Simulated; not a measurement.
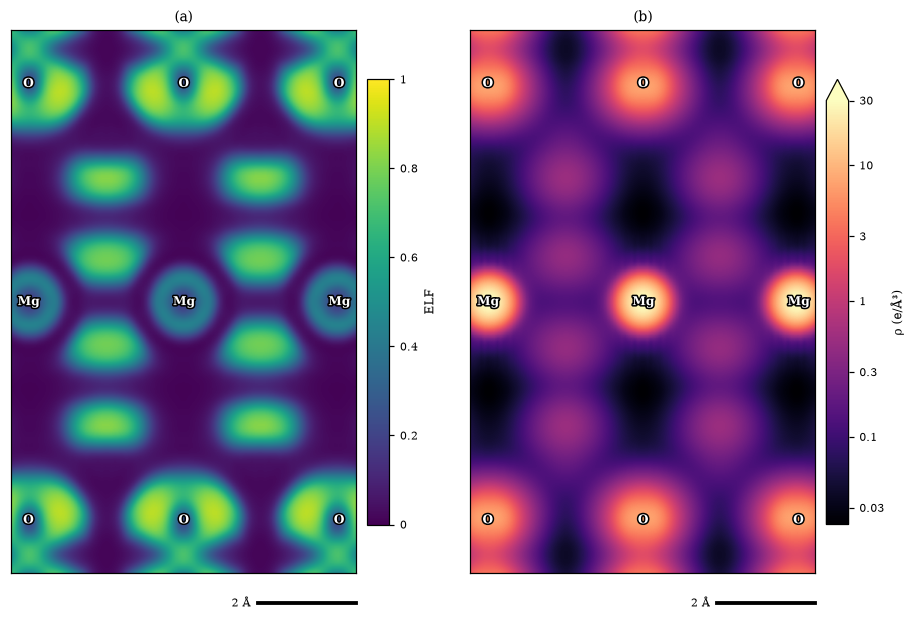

Figure 1: MgO2. (a) ELF; (b) valence electron density on the (010) plane of the conventional cell.

Space group R-3m; a cell that goes back to a database of computed crystals (as listed there, or changed since), not necessarily the ambient phase.

Theory: DFT PBEsol, scalar-relativistic, plane waves, PAW.

> What does the map show?

The plane passes through Mg and O nuclei.
Atoms just off the plane (Mg, 0.9 Å away and O, 0.9 Å away) can leave unmarked features too.
Between the atoms the lowest density in this plane is 0.02 e/Å³.

> Does the calculation make it a metal, or give it a gap?

It is gapped, with a Kohn–Sham gap of 2.5 eV on the k-point mesh (the band edges may lie off the mesh, which would make the gap smaller).

A run of the PBEsol cell relaxation behind this (3 atoms in its input) needed 18 s (wall time) on 4 threads of Arm Neoverse N1, with a peak memory of 0.43 GiB. The host was shared with other jobs. The program was a development build.
